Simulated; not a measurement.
SiNi: several calculations on one system

Part 1: Relaxation

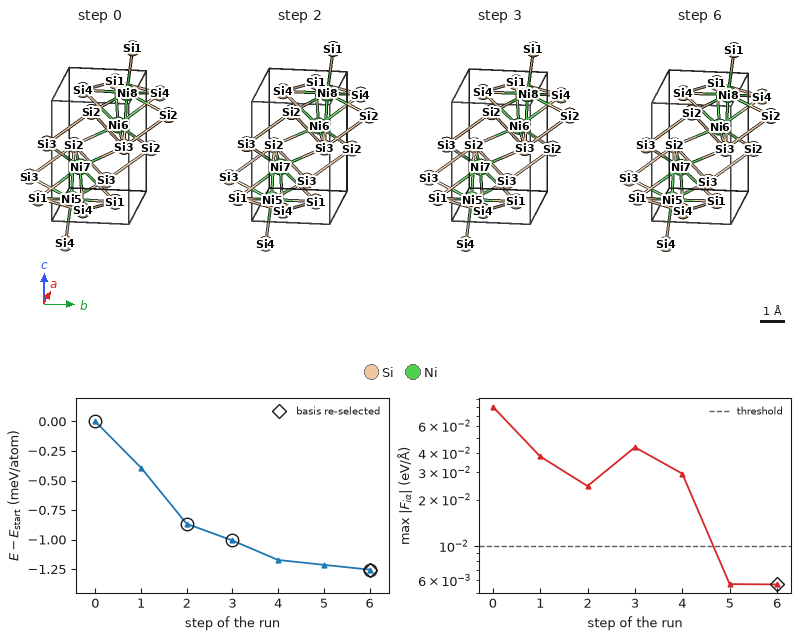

Frames of a relaxation of crystalline SiNi (set up in Pnma), marked on the history of the run. A ball-and-stick model of the cell of the calculation, seen from a free direction.

Case: volume × 0.91, shape and atoms relaxed.

These are results of DFT PBEsol, scalar-relativistic, plane waves, PAW, not measurements. Set-up: plane-wave cutoff 420 eV; k-point mesh 8 × 10 × 6; occupations gaussian; smearing width 0.1 eV; no spin polarisation; cell relaxed at fixed volume; force threshold 0.01 eV/Å; at most 30 steps.

What happens along the run?

Over 5 accepted moves (6 points after the start) the energy falls by 1.3 meV per atom. Largest force component: 0.08 eV/Å at the start, 0.0056 eV/Å at the end. Pressure: 21.67 GPa at the start and 20.16 GPa at the end. At 1 point the geometry stayed and the basis and grid were re-selected for the new cell (energy shift of less than 0.05 meV per atom at most each time). The largest moves relative to the cell, 0.043 Å, are those of Si1, Si2, Si3 and Si4. Si3 goes along [1 0 −3]. Largest moves by element: Si 0.043 Å, Ni 0.019 Å. The drawn cell changes at constant volume: a 4.922 → 4.893 Å (−0.6 %), b 3.291 → 3.375 Å (+2.5 %), c 5.304 → 5.204 Å (−1.9 %). Near-neighbour distances that change, for instance: Si1–Si4 2.571 → 2.597 Å, Si1–Ni8 2.209 → 2.223 Å, Si1–Ni5 2.307 → 2.318 Å. Bond angles that change, for instance: Si1–Ni7–Si1 95.0° → 98.0°, Si1–Ni7–Si3 82.2° → 79.5°, Si3–Ni7–Si3 91.0° → 93.4°. The space group stays Pnma (No. 62). Cost: 3.8 min on 2 threads of Intel(R) Xeon(R) Processor @ 2.50GHz (Skylake/Cascade Lake), on a shared host, peak memory 0.7 GiB. Energy changes below include the shifts from bases selected anew. From step 0 to 2: Si atoms move most (0.02 Å), energy −0.9 meV per atom. From step 2 to 3: energy −0.1 meV per atom. From step 3 to 6: Si atoms move most (0.02 Å), energy −0.2 meV per atom.

Limits of the set-up: an element that often carries a moment was run without spin polarisation.

Part 2: Relaxation

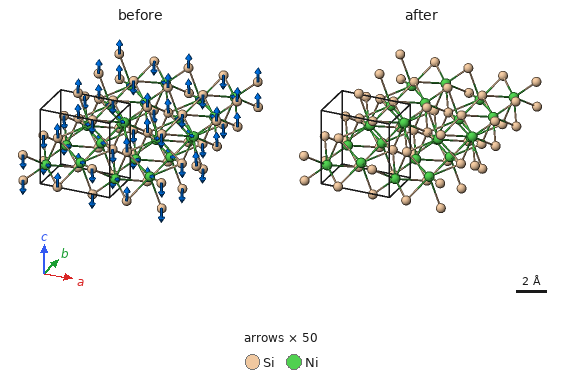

The structure of crystalline SiNi (set up in Pnma) before (left) and after (right) a relaxation, at one scale. The blue arrows give the displacements (the part carried along by the change of the cell is left out), 50 times their true length.

Style: ball-and-stick. Shown: the cell of the calculation, repeated 2 × 3 × 1 with one cell outlined, from a free direction.

Method: DFT PBEsol, scalar-relativistic, plane waves, PAW.

The input:
```yaml
crystal:
  lattice:
    - [5.1731, 0.0, 0.0]
    - [0.0, 3.3381, 0.0]
    - [0.0, 0.0, 5.6049]
  atoms:
    - { symbol: Si, position: [0.32128, 0.75, 0.0825] }
    - { symbol: Si, position: [0.17872, 0.25, 0.5825] }
    - { symbol: Si, position: [0.82128, 0.75, 0.4175] }
    - { symbol: Si, position: [0.67872, 0.25, 0.9175] }
    - { symbol: Ni, position: [0.00779, 0.25, 0.18752] }
    - { symbol: Ni, position: [0.49221, 0.75, 0.68752] }
    - { symbol: Ni, position: [0.50779, 0.25, 0.31248] }
    - { symbol: Ni, position: [0.99221, 0.75, 0.81248] }
basis:
  ecutwfc: 420
kpoints:
  mp_grid: { grid: [8, 10, 6] }
hamiltonian:
  xc: pbesol
scf:
  occupations: { method: gaussian, width: 0.1 }
output:
  forces: true
  stress: true
  eigenvalues: true
relax:
  adjacent_minimum: "off"
  f_tol: 0.005
  max_steps: 80
  cell: { stress_tol: 0.05 }
```

Run as
```bash
dft run input.yaml --threads 2 --pin off --max-ram 5120MiB --backend cpu --events-out ev --progress --plain --runs-dir out
```

Question: Summarise the run.

Answer: The energy falls by 38.5 meV per cell of the calculation in 4 accepted moves (5 points after the start). Largest force component: 0.058 eV/Å at the start, 0.0033 eV/Å at the end. The pressure goes from −4.31 to 0.01 GPa. The SCF was repeated once at an unchanged geometry on a basis and grid sized afresh for the cell, which shifted the energy by 0.7 meV per cell of the calculation at most. The largest moves relative to the cell, 0.022 Å, are those of Si1, Si2, Si3 and Si4. Si2 goes along +c. By element the largest moves are Si 0.022 Å, Ni 0.008 Å. Cell: a 5.173 → 5.088 Å (−1.6 %), b 3.338 → 3.358 Å (+0.6 %), c 5.605 → 5.528 Å (−1.4 %). Volume −2.4 %. Some distances before and after: Si1–Ni5 2.400 → 2.377 Å, Si1–Ni7 2.319 → 2.301 Å, Si1–Ni6 2.384 → 2.369 Å, Si1–Ni8 2.278 → 2.264 Å. The space group stays Pnma (No. 62). Cost: 3.5 min on 2 threads of Intel(R) Xeon(R) Processor @ 2.50GHz (Skylake/Cascade Lake) (shared host), peak memory 0.73 GiB.

Limits of the set-up: an element that often carries a moment was run without spin polarisation.

Part 3: A change

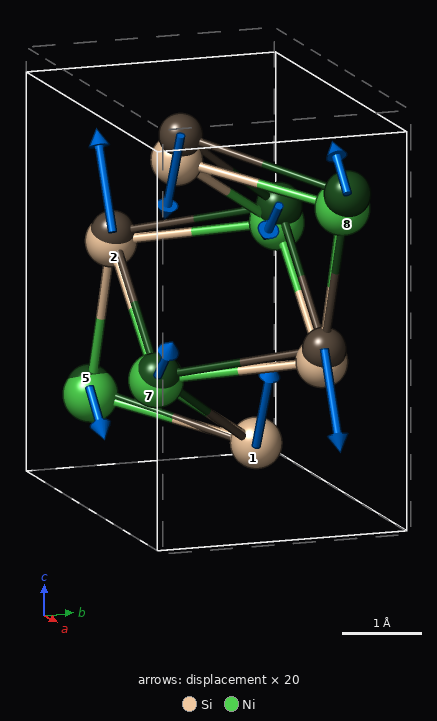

Solid SiNi (set up in Pnma), drawn pale, and a changed version of it, drawn solid. The blue arrows show how the atoms are displaced (without the part that the change of the cell carries along), magnified 20 times. A ball-and-stick model of the cell of the calculation, seen slightly off an axis.

All numbers below come from DFT PBEsol, scalar-relativistic, plane waves, PAW. Settings: plane-wave cutoff 420 eV; k-point mesh 8 × 10 × 6; occupations gaussian; smearing width 0.1 eV; no spin polarisation.

Question: What was done to the structure, and with what result?

Answer: The volume is changed by −9.0 %. The cell's shape and the atoms are relaxed at that volume. Energy change: +63.8 meV per atom. Pressure: 0.0 GPa before, 20.2 GPa after. Cell: a 5.088 → 4.893 Å (−3.8 %), b 3.358 → 3.375 Å (+0.5 %), c 5.528 → 5.204 Å (−5.9 %). Volume −9.0 %. The largest moves relative to the cell, 0.069 Å, are those of Si atoms. Largest moves by element: Si 0.069 Å, Ni 0.041 Å. Near-neighbour distances before and after: Ni–Si 2.374 → 2.300 to 2.318 Å, Ni–Si 2.301 → 2.235 Å, Ni–Si 2.264 → 2.223 Å. The space group stays Pnma (No. 62).

Limits of the set-up: an element that often carries a moment was run without spin polarisation.
